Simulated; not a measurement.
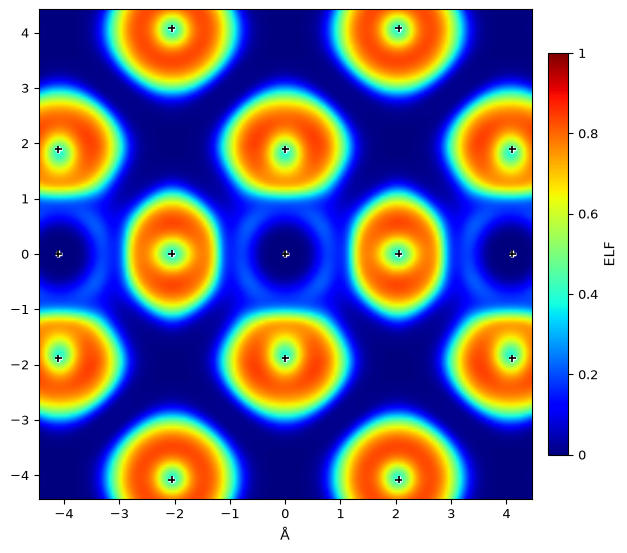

The electron localisation function on a plane through atoms (crosses mark nuclei in the plane).

Method: DFT PBEsol, scalar-relativistic, plane waves, PAW.

Candidates:
A. BaPtO3, a = 3.83 Å, b = 3.83 Å, c = 3.83 Å, α = 90.00°, β = 90.00°, γ = 90.00°. Space group Pm-3m; a cell that goes back to a database of computed crystals (as listed there, or changed since), not necessarily the ambient phase; computed pressure about 40 GPa in this cell.
B. SnF4, a = 4.11 Å, b = 4.11 Å, c = 8.16 Å, α = 90.00°, β = 90.00°, γ = 90.00°. Space group I4/mmm.
C. LaSb2Au, a = 4.42 Å, b = 4.42 Å, c = 10.36 Å, α = 90.00°, β = 90.00°, γ = 90.00°. Space group P4/nmm.

**Which system is this?**

Candidate B: SnF4 on the (100) plane of the conventional cell, which holds Sn and F. Sn–F (1.89 Å): the ELF peaks at about 0.75 in the valence shell of F, 0.6 Å from its nucleus, and is about 0.25 at the midpoint; no shared electron pair shows on this line. Sn–F (2.05 Å): the ELF peaks at about 0.75 in the valence shell of F, 0.5 Å from its nucleus, and is about 0.15 at the midpoint; no shared electron pair shows on this line.

Wall times: PBEsol single point (5 atoms), 77 s on 2 threads; PBEsol cell relaxation (2 runs, 5 to 8 atoms), 19 s to 2.4 min each on 2 to 4 threads. They ran on AMD EPYC (Zen 3) or Intel Xeon at 2.5 GHz (Skylake/Cascade Lake). This isn't a like-for-like benchmark. The hosts were shared, so the times are rough. The program was a development build.
